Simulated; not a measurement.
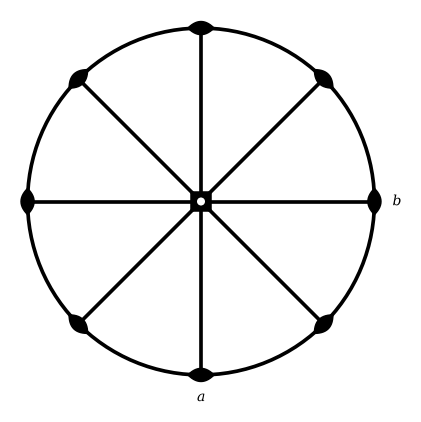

Stereographic projection: heavy lines are mirror planes (a heavy rim: a mirror in the plane of the page); lens, triangle, square and hexagon are 2-, 3-, 4- and 6-fold axes, a lens in an open square is −4, a triangle in an open hexagon −6; thin dashed diameters join the ends of axes that lie in the page; a small open circle marks inversion. The c axis points at the viewer. Computed from the symmetry operations of a computed or model structure of composition WO3.

**Identify the point group and its elements.**

4/mmm (D4h), order 16, tetragonal system: one fourfold axis, four twofold axes, five mirror planes, an inversion centre.

**Can such a crystal be piezoelectric, pyroelectric or chiral?**

It is centrosymmetric, so neither piezoelectric nor pyroelectric; it is not chiral.

Run time: the PBE single point behind this (16 atoms in its input) took 4 s (wall time) on 4 threads of Intel Xeon Platinum 8259CL (Skylake/Cascade Lake). The host was shared, so the time is rough. The program was a development build.
